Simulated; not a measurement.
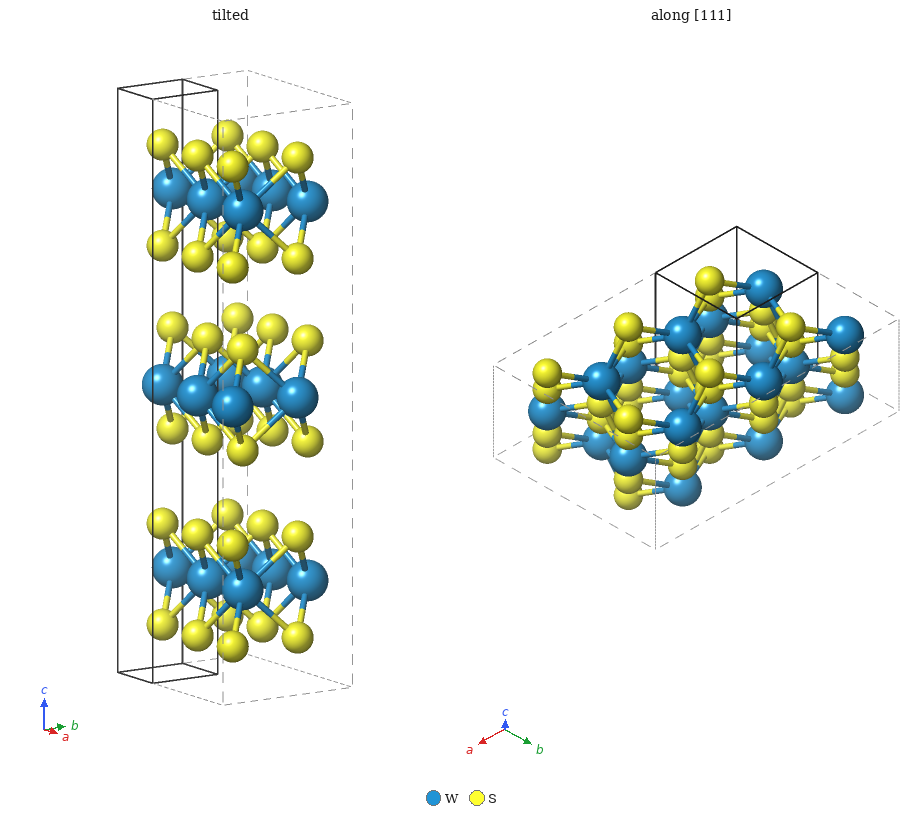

A ball-and-stick rendering, viewed slightly off an axis and along [111]. A block of 3×2×1 cells is shown, with one conventional unit cell in solid outline. Cell: a = 3.122 Å, b = 3.122 Å, c = 18.094 Å, α = 90.00°, β = 90.00°, γ = 120.00°.

Characterise what is shown.

- The stoichiometry is WS₂.
- Space group P-6m2 (No. 187), lattice primitive hexagonal.
- In the cell are 3 W, 6 S, which makes 3 formula units.
- Around each W lie six S in a trigonal prismatic arrangement at about 2.4 Å. S is coordinated by three W in a trigonal pyramidal arrangement at about 2.4 Å. Some metal-metal contacts may not be counted.
- The contacts within bonding distance build WS2 layers parallel to (001).

Source of the structure: a structure listed in the Materials Project. It was relaxed with DFT r2SCAN, scalar-relativistic, plane waves, PAW under a constraint or pressure on the cell, so some stress remains.

At this level of theory the cell isn't at rest (compressed, at 8 GPa), so its distances can differ from those at equilibrium, the more so the softer the solid.

Cost: the run behind this (9 atoms in its input) needed 94 s of wall time on 2 threads of virtual AMD Turin (Zen 5), with a peak memory of 0.83 GiB. The command was `dft run input.yaml --threads 2 --pin off --max-ram 5120MiB --backend cpu --events-out ev --progress --plain --runs-dir out`. The host was shared, so the time is rough. The program was a development build.
